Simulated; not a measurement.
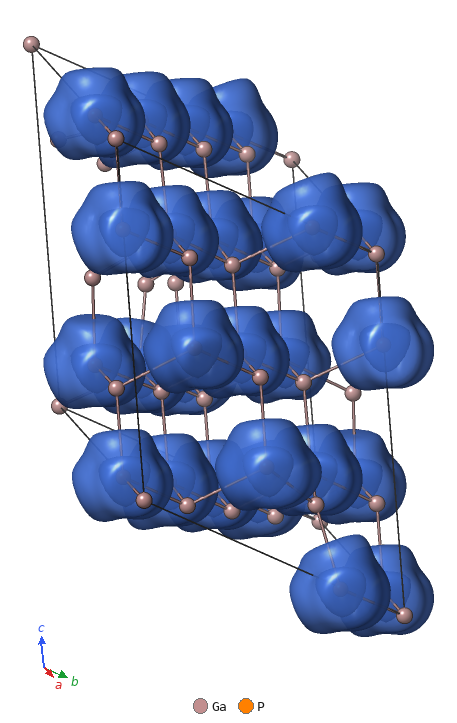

The picture shows: Ga16P15 (cell charge +3, with a compensating background) (cell with a defect). Isosurface of the ELF at 0.65 (blue), seen slightly off an axis. Core shells and regions of very low density are left out. Sticks mark near contacts.

The program warned that a starting moment wasn't kept; spin-polarised, but the moments vanished.

Level of theory: DFT PBEsol, scalar-relativistic, plane waves, PAW.

In a PAW calculation such maps are meaningful between the atoms, not at the nuclei.

**What do the ELF domains correspond to?**

At this value the surface marks out 15 regions on P in which the atom's valence shell and bonds are merged, counted in one cell of 31 atoms. Any copies at cell faces, edges or corners count once. Profiles from the grid: Ga–P (2.29 Å): the ELF peaks at about 0.90 in the valence shell of P, 0.8 Å from its nucleus, and is about 0.75 at the midpoint. Ga–P (2.34 Å): the ELF peaks at about 0.95 in the valence shell of P, 0.7 Å from its nucleus, and is about 0.75 at the midpoint.

**Does the calculation give a band gap?**

It is gapped, with a Kohn–Sham gap of 1.4 eV at the computed k-points (the band edges may lie off the mesh, which would make the gap smaller).

Timing: the PBEsol relaxation behind this (31 atoms in its input) needed 3.7 min on 8 threads of Arm Neoverse V2, with a peak memory of 3.9 GiB. Command: `dft run input.yaml --threads 8 --pin off --max-ram 16384MiB --backend cpu --events-out ev --progress --plain --runs-dir out`. The host was shared, and the program was a development build.
